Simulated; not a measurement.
**Geometry relaxation of NiSi$_{2}$ (part 1 of 2)**

The run: geometry relaxation of NiSi$_{2}$ (9 atoms in the cell). Method and program: DFT PBE, scalar-relativistic, plane waves, PAW, no spin polarisation.

The structure derives from an entry of the Crystallography Open Database. It belongs to a series of runs on one base structure; here: wire along [1 1 0], 9 atoms a period. Figures and captions count atoms from 1; the log counts them from 0 in places.

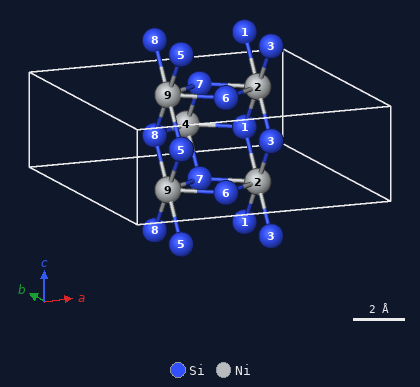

**Figure 1.** The structure as given in the input (ball-and-stick view of the cell of the calculation, with the vacuum cut short, seen slightly off an axis; bonded neighbours outside the cell are drawn too; atoms are numbered from 1 in the order of the input). An atom can appear more than once, as a periodic image.

Input:
```yaml
crystal:
  lattice:
    - [12.9, 0.0, 0.0]
    - [0.0, 13.4, 0.0]
    - [0.0, 0.0, 3.8515145454]
  atoms:
    - { symbol: Si, position: [0.6492835095, 0.5508102995, 0.5] }
    - { symbol: Ni, position: [0.6492835095, 0.4491897005, 0.0] }
    - { symbol: Si, position: [0.6492835095, 0.3475691015, 0.5] }
    - { symbol: Ni, position: [0.5, 0.6524308985, 0.5] }
    - { symbol: Si, position: [0.3507164905, 0.3475691015, 0.5] }
    - { symbol: Si, position: [0.5, 0.3475691015, 0.0] }
    - { symbol: Si, position: [0.5, 0.5508102995, 0.0] }
    - { symbol: Si, position: [0.3507164905, 0.5508102995, 0.5] }
    - { symbol: Ni, position: [0.3507164905, 0.4491897005, 0.0] }
basis:
  ecutwfc: 420
kpoints:
  mp_grid: { grid: [1, 1, 14] }
hamiltonian:
  xc: pbe
scf:
  occupations: { method: gaussian, width: 0.05 }
output:
  forces: true
  stress: true
  eigenvalues: true
  populations: true
  write_density: true
  write_potential: true
  elf: true
  volumetric_format: npy
relax:
  adjacent_minimum: "off"
  f_tol: 0.02
  max_steps: 45
  cell: { fix: [a, b, alpha, beta, gamma], stress_tol: 0.03 }
```

Machine: 4 threads of Arm Neoverse V1, 24 GiB of memory available, shared host.

Command:
```bash
dft run input.yaml --threads 4 --pin off --max-ram 11264MiB --backend cpu --events-out ev --progress --plain --runs-dir out
```

What the program printed:
```
Engine: dft, aarch64-unknown-linux-gnu
Pseudopotentials: kind: paw
Pseudopotential: Si, paw, valence charge 4, recommended cutoff 420 eV (normal), Si.paw
Pseudopotential: Ni, paw, valence charge 18, recommended cutoff 420 eV (normal), Ni.paw
Functional definition: PBE
  parameter kappa = 0.804
  parameter beta = 0.06672455060314922
  exchange = pbe_x(kappa = kappa, mu = beta*pi^2/3)
  correlation = pbe_c(beta = beta)
Crystal: 9 atoms, lattice volume = 665.773 Å³
Basis set: ecut = 420 eV, 13071 PW (Γ), exchange–correlation on 180×180×54 points (8 copies of the dense FFT grid, shifted against one another)
Bands: 48, of which v1, the nominal top of the filled ones, is band 39 counted from 1 (38 counted from 0)
Symmetry: 4 space group operations
Space group: Pmm2 (ITA 25), of the structure as read, at distance tolerance 8.7e-5 Å
k-points: 8 of 14
Non-local potential: Si, projectors of the file, l = 0: 2, l = 1: 2, l = 2: 2
Non-local potential: Ni, projectors of the file, l = 0: 3, l = 1: 2, l = 2: 3, l = 3: 1
PAW form: soft (Blöchl's): semilocal exchange-correlation on the pseudo side does not see the compensation charge
PAW one-centre angular grid: Si, 110 points (default); XC on 64 Gauss nodes
PAW one-centre angular grid: Ni, 590 points (default); XC on 64 Gauss nodes
Initial density: superposition of atomic densities (neutral atoms: chi_scale 0, normalization atom), corrected by the library's trained network
Initial wavefunctions: pseudopotential atomic-orbital guess
Functional: x = pbe(κ = 0.804, μ = 0.2195149727645171), c = pbe(β = 0.06672455060314922)
SCF iter   1: F=—  HF=-21329.697375 eV  |F-HF|=—  |Δ(HF+E_count)|=         —  Δρ=8.27e-3  dr2=7.41e-1  ethr=1.77e-3  ⟨swp⟩=10.0  Hψ=1935  notcnv=0  defer=2
preconditioner: auto → LDOS  [insulator: Δε(μ)=0.097 eV  Ē_g=5.353 eV  σ=0.050 eV  W_gap=0.69  n_scr=72 (ndim 8)  ℏωp=10.6 eV  f_vac=0.669  D(μ)=5.72/eV (n_scr^D=20)  ε∞_Penn≈4.9  β→1.0]
SCF iter   2: F=—  HF=-21329.645030 eV  |F-HF|=—  |Δ(HF+E_count)|=   5.23e-2  Δρ=6.53e-3  dr2=1.72e-1  ethr=9.50e-4  ⟨swp⟩=3.5  Hψ=698  notcnv=0  defer=24
SCF iter   3: F=—  HF=-21329.637478 eV  |F-HF|=—  |Δ(HF+E_count)|=   7.55e-3  Δρ=2.41e-3  dr2=3.41e-2  ethr=2.20e-4  ⟨swp⟩=2.1  Hψ=589  notcnv=0  defer=24
SCF iter   4: F=—  HF=-21329.640738 eV  |F-HF|=—  |Δ(HF+E_count)|=   3.26e-3  Δρ=1.13e-3  dr2=8.57e-3  ethr=4.37e-5  ⟨swp⟩=2.0  Hψ=582  notcnv=0  defer=24
SCF iter   5: F=—  HF=-21329.641733 eV  |F-HF|=—  |Δ(HF+E_count)|=   9.95e-4  Δρ=4.29e-4  dr2=1.18e-3  ethr=1.10e-5  ⟨swp⟩=1.5  Hψ=364  notcnv=0  defer=24
SCF iter   6: F=—  HF=-21329.642590 eV  |F-HF|=—  |Δ(HF+E_count)|=   8.57e-4  Δρ=1.67e-4  dr2=1.56e-4  ethr=1.51e-6  ⟨swp⟩=2.1  Hψ=541  notcnv=0  defer=24
SCF iter   7: F=—  HF=-21329.642612 eV  |F-HF|=—  |Δ(HF+E_count)|=   2.20e-5  Δρ=7.25e-5  dr2=3.12e-5  ethr=2.00e-7  ⟨swp⟩=2.2  Hψ=516  notcnv=0  defer=24
SCF iter   8: F=—  HF=-21329.642435 eV  |F-HF|=—  |Δ(HF+E_count)|=   1.77e-4  Δρ=2.94e-5  dr2=4.55e-6  ethr=3.99e-8  ⟨swp⟩=2.0  Hψ=493  notcnv=0  defer=24
SCF iter   9: F=—  HF=-21329.642437 eV  |F-HF|=—  |Δ(HF+E_count)|=   2.08e-6  Δρ=6.59e-6  dr2=2.89e-7  ethr=5.83e-9  ⟨swp⟩=2.0  Hψ=528  notcnv=0  defer=24
SCF iter  10: F=-21329.642438 eV  HF=-21329.642438 eV  |F-HF|=1.15e-7  |Δ(HF+E_count)|=   1.27e-6  Δρ=2.05e-6  dr2=4.00e-8  ethr=1.28e-10  ⟨swp⟩=20.5  Hψ=3380  notcnv=0
SCF 1 converged in 10 iterations: F = -21329.642438 eV  dr2 = 4.00e-8
  greatest PAW one-centre occupation: 1.001 electrons in one spin orbital (limit 2), on the Ni atom at site 3 (counted from 0), in its partial waves of l = 1
relax step   1: F+E_penalty+E_count = -21329.64243849 eV  Δ(F+E_penalty+E_count) = +0.000e0 eV  max|allowed force component| = 1.937e0 eV/Å  Δτ_max = 0.0000 Å  P = -1.775 GPa  Ω = 665.773 Å³  fix = [a, b, alpha, beta, gamma]  reactions: a -1.510, b -2.101 GPa  (10 SCF iters, dr2 threshold 1.00e-7 eV, accepted)
Crystal: 9 atoms, lattice volume = 667.571 Å³
Basis set: ecut = 420 eV, 13095 PW (Γ), exchange–correlation on 180×180×54 points (8 copies of the dense FFT grid, shifted against one another)
Initial density: handed on by an earlier stage of this run
Initial wavefunctions: those handed on with the density
iter 1 solved again at ethr=1.22e-3 eV; its pass at ethr=3.10e-3 eV (dr2=9.48e-1 eV) is discarded
SCF iter   1: F=—  HF=-21330.241332 eV  |F-HF|=—  |Δ(HF+E_count)|=         —  Δρ=1.03e-2  dr2=9.65e-1  ethr=1.22e-3  ⟨swp⟩=1.4  Hψ=2022  notcnv=0
preconditioner: auto → LDOS  [insulator: Δε(μ)=0.098 eV  Ē_g=5.655 eV  σ=0.050 eV  W_gap=0.70  n_scr=72 (ndim 8)  ℏωp=10.6 eV  f_vac=0.686  D(μ)=5.47/eV (n_scr^D=20)  ε∞_Penn≈4.5  β→1.0]
SCF iter   2: F=—  HF=-21330.183875 eV  |F-HF|=—  |Δ(HF+E_count)|=   5.75e-2  Δρ=5.37e-3  dr2=3.41e-1  ethr=1.22e-3  ⟨swp⟩=3.1  Hψ=764  notcnv=0  defer=4
SCF iter   3: F=—  HF=-21330.126835 eV  |F-HF|=—  |Δ(HF+E_count)|=   5.70e-2  Δρ=2.95e-3  dr2=6.16e-2  ethr=4.37e-4  ⟨swp⟩=3.0  Hψ=746  notcnv=0  defer=26
SCF iter   4: F=—  HF=-21330.127939 eV  |F-HF|=—  |Δ(HF+E_count)|=   1.10e-3  Δρ=1.59e-3  dr2=1.23e-2  ethr=7.90e-5  ⟨swp⟩=2.0  Hψ=595  notcnv=0  defer=26
SCF iter   5: F=—  HF=-21330.128039 eV  |F-HF|=—  |Δ(HF+E_count)|=   1.00e-4  Δρ=3.80e-4  dr2=1.61e-3  ethr=1.57e-5  ⟨swp⟩=2.0  Hψ=564  notcnv=0  defer=26
SCF iter   6: F=—  HF=-21330.128864 eV  |F-HF|=—  |Δ(HF+E_count)|=   8.25e-4  Δρ=2.43e-4  dr2=3.30e-4  ethr=2.07e-6  ⟨swp⟩=2.0  Hψ=432  notcnv=0  defer=26
SCF iter   7: F=—  HF=-21330.128844 eV  |F-HF|=—  |Δ(HF+E_count)|=   1.98e-5  Δρ=6.60e-5  dr2=1.81e-5  ethr=4.24e-7  ⟨swp⟩=2.2  Hψ=535  notcnv=0  defer=26
SCF iter   8: F=—  HF=-21330.128861 eV  |F-HF|=—  |Δ(HF+E_count)|=   1.66e-5  Δρ=2.02e-5  dr2=1.93e-6  ethr=2.32e-8  ⟨swp⟩=2.0  Hψ=544  notcnv=0  defer=26
SCF iter   9: F=-21330.128868 eV  HF=-21330.128867 eV  |F-HF|=1.58e-6  |Δ(HF+E_count)|=   6.19e-6  Δρ=8.04e-6  dr2=2.71e-7  ethr=1.15e-9  ⟨swp⟩=20.8  Hψ=3639  notcnv=0
the search or the solves at the SCF's close seem to have found levels that the self-consistency loop had missed (the run counts 1). By its estimate they hold under 1e-12 electrons; where the run keeps them, the occupations were computed again with them
SCF 2 converged in 9 iterations: F = -21330.128868 eV  dr2 = 2.71e-7
relax step   2: F+E_penalty+E_count = -21330.12886849 eV  Δ(F+E_penalty+E_count) = -4.864e-1 eV  max|allowed force component| = 8.346e-1 eV/Å  Δτ_max = 0.1725 Å  P = -0.685 GPa  Ω = 667.571 Å³  energy of the carried Pulay correction = -7.516e-5 eV  fix = [a, b, alpha, beta, gamma]  reactions: a -0.612, b -0.627 GPa  (9 SCF iters, dr2 threshold 9.00e-7 eV, accepted)
Crystal: 9 atoms, lattice volume = 663.472 Å³
Basis set: ecut = 420 eV, 13003 PW (Γ), exchange–correlation on 180×180×54 points (8 copies of the dense FFT grid, shifted against one another)
iter 1 solved again at ethr=3.07e-4 eV; its pass at ethr=3.10e-3 eV (dr2=2.39e-1 eV) is discarded
SCF iter   1: F=—  HF=-21330.237794 eV  |F-HF|=—  |Δ(HF+E_count)|=         —  Δρ=5.28e-3  dr2=2.53e-1  ethr=3.07e-4  ⟨swp⟩=2.2  Hψ=1872  notcnv=0
preconditioner: auto → LDOS  [insulator: Δε(μ)=0.070 eV  Ē_g=5.807 eV  σ=0.050 eV  W_gap=0.68  n_scr=72 (ndim 8)  ℏωp=10.6 eV  f_vac=0.688  D(μ)=2.35/eV (n_scr^D=8)  ε∞_Penn≈4.3  β→1.0]
SCF iter   2: F=—  HF=-21330.258613 eV  |F-HF|=—  |Δ(HF+E_count)|=   2.08e-2  Δρ=6.56e-3  dr2=3.70e-1  ethr=3.07e-4  ⟨swp⟩=4.6  Hψ=826  notcnv=0
SCF iter   3: F=—  HF=-21330.198309 eV  |F-HF|=—  |Δ(HF+E_count)|=   6.03e-2  Δρ=6.45e-4  dr2=8.27e-3  ethr=3.07e-4  ⟨swp⟩=2.9  Hψ=666  notcnv=0  defer=28
SCF iter   4: F=—  HF=-21330.197218 eV  |F-HF|=—  |Δ(HF+E_count)|=   1.09e-3  Δρ=5.27e-4  dr2=1.11e-3  ethr=1.06e-5  ⟨swp⟩=2.0  Hψ=612  notcnv=0  defer=28
SCF iter   5: F=—  HF=-21330.197374 eV  |F-HF|=—  |Δ(HF+E_count)|=   1.56e-4  Δρ=8.15e-5  dr2=4.48e-5  ethr=1.42e-6  ⟨swp⟩=2.0  Hψ=536  notcnv=0  defer=28
SCF iter   6: F=—  HF=-21330.197350 eV  |F-HF|=—  |Δ(HF+E_count)|=   2.37e-5  Δρ=6.89e-5  dr2=2.38e-5  ethr=5.75e-8  ⟨swp⟩=2.1  Hψ=600  notcnv=0  defer=28
SCF iter   7: F=—  HF=-21330.197348 eV  |F-HF|=—  |Δ(HF+E_count)|=   2.35e-6  Δρ=1.31e-5  dr2=9.10e-7  ethr=1.15e-9  ⟨swp⟩=20.5  Hψ=4039  notcnv=0
SCF iter   8: F=-21330.197353 eV  HF=-21330.197352 eV  |F-HF|=7.85e-7  |Δ(HF+E_count)|=   4.40e-6  Δρ=6.33e-6  dr2=1.93e-7  ethr=1.15e-9  ⟨swp⟩=14.2  Hψ=3425  notcnv=0
SCF 3 converged in 8 iterations: F = -21330.197353 eV  dr2 = 1.93e-7
relax step   3: F+E_penalty+E_count = -21330.19735269 eV  Δ(F+E_penalty+E_count) = -6.848e-2 eV  max|allowed force component| = 1.280e-1 eV/Å  Δτ_max = 0.0690 Å  P = +0.110 GPa  Ω = 663.472 Å³  energy of the carried Pulay correction = +9.644e-5 eV  fix = [a, b, alpha, beta, gamma]  reactions: a +0.113, b +0.164 GPa  (8 SCF iters, dr2 threshold 9.00e-7 eV, accepted)
Crystal: 9 atoms, lattice volume = 662.943 Å³
Basis set: ecut = 420 eV, 12995 PW (Γ), exchange–correlation on 180×180×54 points (8 copies of the dense FFT grid, shifted against one another)
iter 1 solved again at ethr=1.63e-5 eV; its pass at ethr=3.10e-3 eV (dr2=1.27e-2 eV) is discarded
SCF iter   1: F=—  HF=-21330.201567 eV  |F-HF|=—  |Δ(HF+E_count)|=         —  Δρ=1.24e-3  dr2=1.31e-2  ethr=1.63e-5  ⟨swp⟩=2.2  Hψ=1658  notcnv=0
preconditioner: auto → LDOS  [metal: Δε(μ)=0.049 eV  Ē_g=5.779 eV  σ=0.050 eV  W_gap=0.48  n_scr=72 (ndim 8)  ℏωp=10.6 eV  f_vac=0.686  D(μ)=4.02/eV (n_scr^D=12)  β→1.0]
SCF iter   2: F=—  HF=-21330.200530 eV  |F-HF|=—  |Δ(HF+E_count)|=   1.04e-3  Δρ=8.95e-4  dr2=5.85e-3  ethr=1.63e-5  ⟨swp⟩=2.4  Hψ=682  notcnv=0
SCF iter   3: F=—  HF=-21330.200075 eV  |F-HF|=—  |Δ(HF+E_count)|=   4.55e-4  Δρ=3.59e-4  dr2=6.41e-4  ethr=7.50e-6  ⟨swp⟩=2.0  Hψ=613  notcnv=0
SCF iter   4: F=—  HF=-21330.199982 eV  |F-HF|=—  |Δ(HF+E_count)|=   9.31e-5  Δρ=1.10e-4  dr2=5.32e-5  ethr=8.22e-7  ⟨swp⟩=2.0  Hψ=586  notcnv=0
SCF iter   5: F=—  HF=-21330.200012 eV  |F-HF|=—  |Δ(HF+E_count)|=   3.02e-5  Δρ=2.62e-5  dr2=2.35e-6  ethr=6.82e-8  ⟨swp⟩=2.0  Hψ=528  notcnv=0
SCF iter   6: F=—  HF=-21330.200027 eV  |F-HF|=—  |Δ(HF+E_count)|=   1.44e-5  Δρ=1.63e-5  dr2=1.22e-6  ethr=1.15e-9  ⟨swp⟩=17.2  Hψ=3698  notcnv=0
SCF iter   7: F=-21330.200028 eV  HF=-21330.200028 eV  |F-HF|=1.90e-8  |Δ(HF+E_count)|=   8.63e-7  Δρ=5.23e-6  dr2=1.25e-7  ethr=1.15e-9  ⟨swp⟩=13.2  Hψ=3260  notcnv=0
SCF 4 converged in 7 iterations: F = -21330.200028 eV  dr2 = 1.25e-7
relax step   4: F+E_penalty+E_count = -21330.20002772 eV  Δ(F+E_penalty+E_count) = -2.675e-3 eV  max|allowed force component| = 2.189e-2 eV/Å  Δτ_max = 0.0166 Å  P = -0.006 GPa  Ω = 662.943 Å³  energy of the carried Pulay correction = +1.187e-4 eV  fix = [a, b, alpha, beta, gamma]  reactions: a -0.006, b -0.011 GPa  (7 SCF iters, dr2 threshold 9.00e-7 eV, accepted)
Crystal: 9 atoms, lattice volume = 663.090 Å³
iter 1 solved again at ethr=2.23e-7 eV; its pass at ethr=3.10e-3 eV (dr2=1.74e-4 eV) is discarded
SCF iter   1: F=—  HF=-21330.200222 eV  |F-HF|=—  |Δ(HF+E_count)|=         —  Δρ=1.28e-4  dr2=1.74e-4  ethr=2.23e-7  ⟨swp⟩=2.0  Hψ=1663  notcnv=0
preconditioner: auto → LDOS  [metal: Δε(μ)=0.049 eV  Ē_g=5.779 eV  σ=0.050 eV  W_gap=0.49  n_scr=72 (ndim 8)  ℏωp=10.6 eV  f_vac=0.686  D(μ)=3.87/eV (n_scr^D=12)  β→1.0]
SCF iter   2: F=—  HF=-21330.200195 eV  |F-HF|=—  |Δ(HF+E_count)|=   2.75e-5  Δρ=5.54e-5  dr2=3.18e-5  ethr=2.23e-7  ⟨swp⟩=2.0  Hψ=582  notcnv=0
SCF iter   3: F=—  HF=-21330.200259 eV  |F-HF|=—  |Δ(HF+E_count)|=   6.45e-5  Δρ=3.16e-5  dr2=4.77e-6  ethr=4.07e-8  ⟨swp⟩=2.0  Hψ=599  notcnv=0
SCF iter   4: F=—  HF=-21330.200124 eV  |F-HF|=—  |Δ(HF+E_count)|=   1.35e-4  Δρ=1.17e-5  dr2=5.69e-7  ethr=6.11e-9  ⟨swp⟩=2.0  Hψ=591  notcnv=0
SCF iter   5: F=-21330.200125 eV  HF=-21330.200125 eV  |F-HF|=2.27e-7  |Δ(HF+E_count)|=   4.20e-7  Δρ=1.73e-6  dr2=1.38e-8  ethr=3.84e-11  ⟨swp⟩=11.9  Hψ=3369  notcnv=0
SCF 5 converged in 5 iterations: F = -21330.200125 eV  dr2 = 1.38e-8
relax step   5: F+E_penalty+E_count = -21330.20012493 eV  Δ(F+E_penalty+E_count) = -9.721e-5 eV  max|allowed force component| = 1.274e-2 eV/Å  Δτ_max = 0.0022 Å  P = -0.001 GPa  Ω = 663.090 Å³  energy of the carried Pulay correction = +1.125e-4 eV  fix = [a, b, alpha, beta, gamma]  reactions: a +0.000, b -0.002 GPa  (5 SCF iters, dr2 threshold 2.99e-8 eV, accepted)
Initial wavefunctions: pseudopotential atomic-orbital guess (no wavefunctions were taken with the density)
iter 1 solved again at ethr=3.05e-6 eV; its pass at ethr=3.10e-3 eV (dr2=2.38e-3 eV) is discarded
SCF iter   1: F=—  HF=-21330.200057 eV  |F-HF|=—  |Δ(HF+E_count)|=         —  Δρ=3.29e-6  dr2=3.44e-8  ethr=3.05e-6  ⟨swp⟩=3.8  Hψ=3047  notcnv=0
eigensolver tolerance schedule: the retry pair's looser diagonalisation over-reported the residual by 69050.80 of it (diagonalisation noise at an unbounded share of the residual, at the tolerance the schedule requests for it); recorded, not acted on — ethr = c·dr2/N_el stays at c = 1.0e-1
preconditioner: auto → LDOS  [metal: Δε(μ)=0.047 eV  Ē_g=5.779 eV  σ=0.050 eV  W_gap=0.47  n_scr=72 (ndim 8)  ℏωp=10.6 eV  f_vac=0.686  D(μ)=3.97/eV (n_scr^D=12)  β→1.0]
SCF iter   2: F=—  HF=-21330.199987 eV  |F-HF|=—  |Δ(HF+E_count)|=   7.04e-5  Δρ=2.45e-6  dr2=1.08e-7  ethr=4.41e-11  ⟨swp⟩=5.0  Hψ=1372  notcnv=0
SCF iter   3: F=—  HF=-21330.199987 eV  |F-HF|=—  |Δ(HF+E_count)|=   1.89e-8  Δρ=1.76e-6  dr2=2.15e-8  ethr=4.41e-11  ⟨swp⟩=2.0  Hψ=598  notcnv=0
SCF iter   4: F=—  HF=-21330.199987 eV  |F-HF|=—  |Δ(HF+E_count)|=   1.76e-9  Δρ=1.75e-6  dr2=1.29e-8  ethr=2.76e-11  ⟨swp⟩=2.0  Hψ=549  notcnv=0
SCF iter   5: F=—  HF=-21330.199987 eV  |F-HF|=—  |Δ(HF+E_count)|=   6.46e-9  Δρ=4.65e-7  dr2=1.03e-9  ethr=1.66e-11  ⟨swp⟩=2.0  Hψ=623  notcnv=0
SCF iter   6: F=-21330.199987 eV  HF=-21330.199987 eV  |F-HF|=3.42e-10  |Δ(HF+E_count)|=  9.60e-10  Δρ=7.37e-8  dr2=2.00e-11  ethr=1.00e-12  ⟨swp⟩=9.4  Hψ=2662  notcnv=0
SCF 6 converged in 6 iterations: F = -21330.199987 eV  dr2 = 2.00e-11
relax step   6: F+E_penalty+E_count = -21330.19998690 eV  Δ(F+E_penalty+E_count) = +1.380e-4 eV  max|allowed force component| = 1.273e-2 eV/Å  Δτ_max = 0.0000 Å  P = -0.001 GPa  Ω = 663.090 Å³  fix = [a, b, alpha, beta, gamma]  reactions: a +0.000, b -0.002 GPa  stress off target by 5.15e-4 GPa on what of the cell is left free  SCF on the basis re-selected at this cell (its energy is not comparable with the rows above)  (6 SCF iters)
```

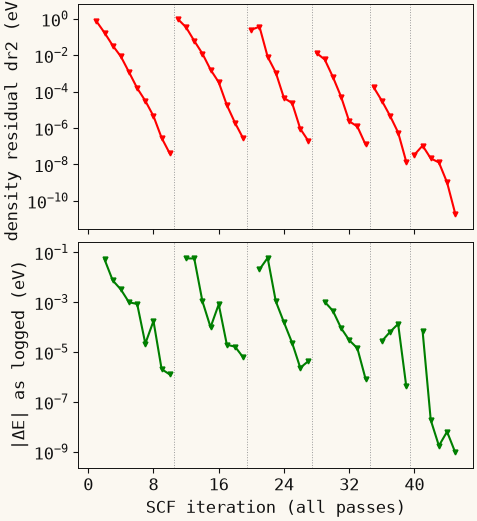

**Figure 2.** Convergence of the self-consistent field: density residual dr2 and size of the energy change against the SCF iteration. The dotted lines part the SCF passes of the relaxation: geometry steps, rejected trials and re-solves on a re-selected basis. The 6 passes take 5 to 10 iterations each, 45 in all.

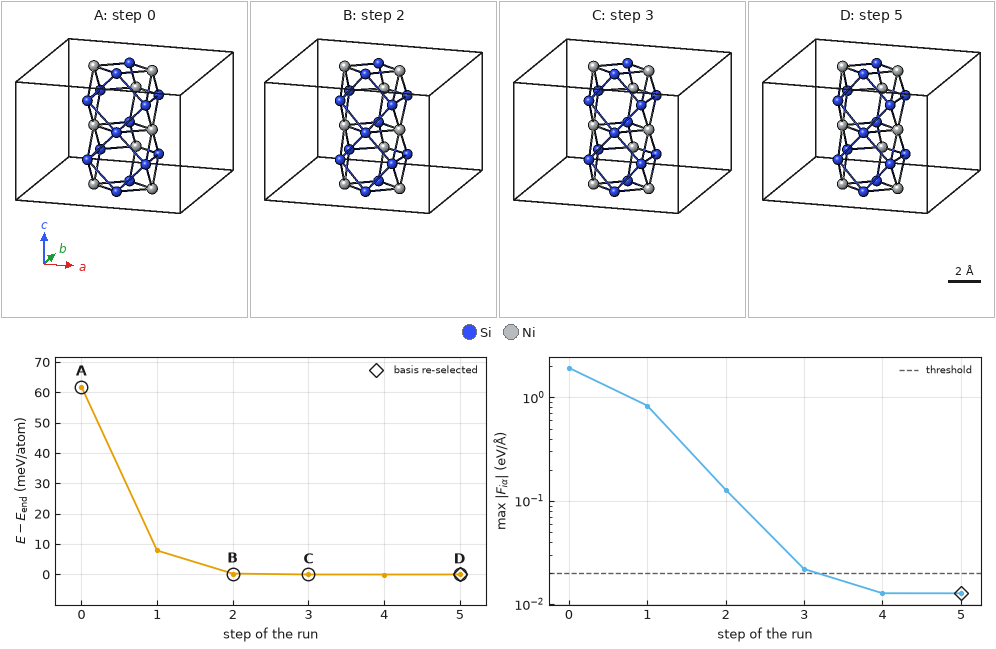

**Figure 3.** Frames of the relaxation (ball-and-stick view of the 2 repeat of the cell, with the vacuum cut short, seen slightly off an axis) above the curves, on which the letters mark them (the first geometry is step 0 here and step 1 in the log).

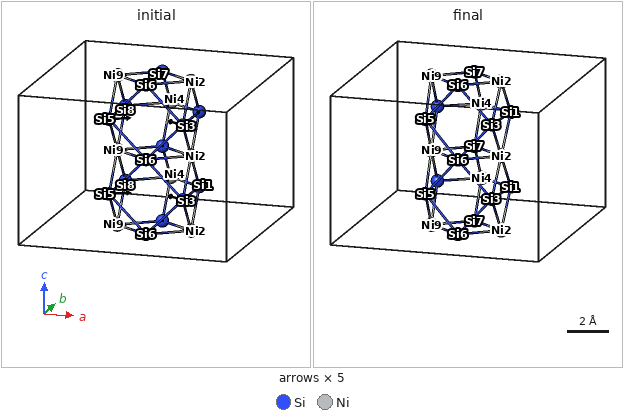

**Figure 4.** Before (left) and after (right) the relaxation, at one scale (ball-and-stick view of the 2 repeat of the cell, with the vacuum cut short, seen slightly off an axis). The black arrows give the displacements (without the part carried along by the change of the cell), magnified 5 times. The largest moves relative to the cell, 0.23 Å, are those of Si3 and Si5. By element the largest moves are Si 0.23 Å, Ni 0.19 Å. Along the periodic axis the drawn cell goes c 7.703 → 7.672 Å (−0.4 %). Among the contacts that change: Si1–Si3 2.723 → 2.567 Å, Si3–Si6 2.723 → 2.585 Å, Ni4–Si7 2.359 → 2.235 Å, Ni4–Si8 2.359 → 2.266 Å. Among the angles that change: Si7–Ni4–Si7 109.5° → 118.2°, Ni4–Si7–Ni4 109.5° → 118.2°, Ni2–Si3–Si6 125.3° → 132.4°. Over 4 geometry steps the energy falls by 62.0 meV per atom. The largest force component goes from 1.9 to 0.013 eV/Å. A last SCF at the same geometry on a re-selected plane-wave basis shifts the energy by +0.0 meV per atom. (Atoms are counted from 1 in the order of the input.)

Cost: the PBE cell relaxation behind this (9 atoms in its input) took 63 s of wall time on 4 threads of Arm Neoverse V1. The machine was shared, so the time is rough. The program was a development build.
